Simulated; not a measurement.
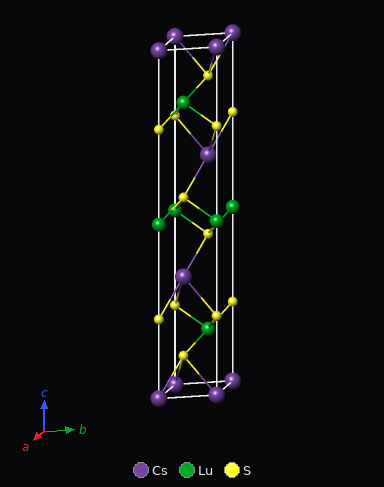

Shown here is a ball-and-stick view of the crystal, taken slightly off an axis. The edges of the conventional unit cell are marked.

Sticks mark Cs–S up to 4.23 Å, Lu–S up to 3.36 Å (cut-off distances).

### What is the formula unit?

CsLuS$_{2}$. The cell holds 3 Cs, 3 Lu, 6 S, counting shared atoms by their share.

### What kind of lattice is this?

Rhombohedral (trigonal R) lattice; the crystal system is trigonal.

### Which of the 230 space groups is it?

R-3m (No. 166), with Cs on 3a, Lu on 3b and S on 6c.

### Describe the bonded network.

With all bonds counted the structure is a three-dimensional framework. Leaving out the bonds to Cs, what remains is LuS2 layers parallel to (001).

It goes back to a structure listed in the Materials Project. Atoms and cell were optimised with DFT, LDA, plane waves, PAW.

Timing: the LDA relaxation behind this (4 atoms in its input) took 31 s on 2 threads of Arm Neoverse N1, with a peak memory of 0.44 GiB. The host was shared with other jobs. The program was a development build.
